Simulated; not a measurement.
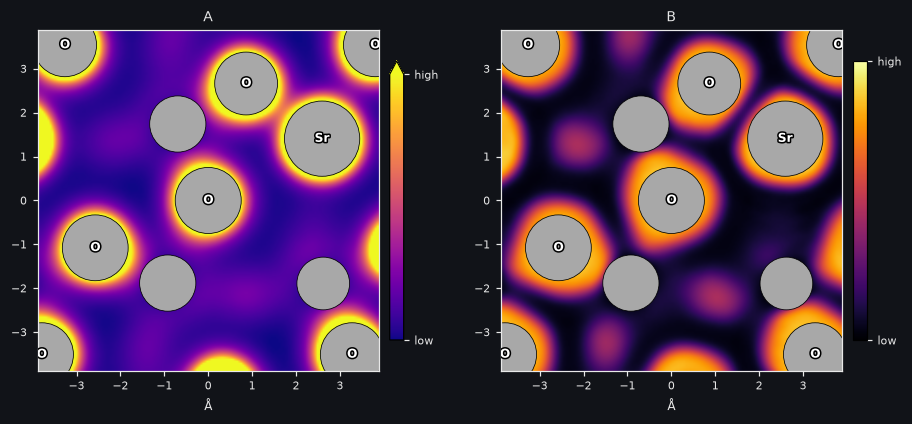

SrAl15O24 (cell charge −1, with a compensating background) (cell with a defect): 2 fields on the (100) plane of the calculation cell, with unlabelled colour scales. Grey discs cover the atomic cores.

These are results of an electronic-structure code, DFT PBE, scalar-relativistic, plane waves, PAW, not measurements.

**The panels show electron localisation function and valence pseudo-density in some order. Assign them.**

Panel A: valence pseudo-density. Panel B: electron localisation function. From the grid: Sr–O (2.14 Å): ρ is about 0.6 e/Å³ halfway; the ELF peaks at about 0.85 in the valence shell of O, 0.6 Å from its nucleus, and drops to about 0.15 between the two atoms (a largely ionic contact).

Run time: the PBE relaxation behind this (40 atoms in its input) needed 18 s on 8 threads of Arm Neoverse V2, with a peak memory of 0.81 GiB. The host was shared, and the program was a development build.
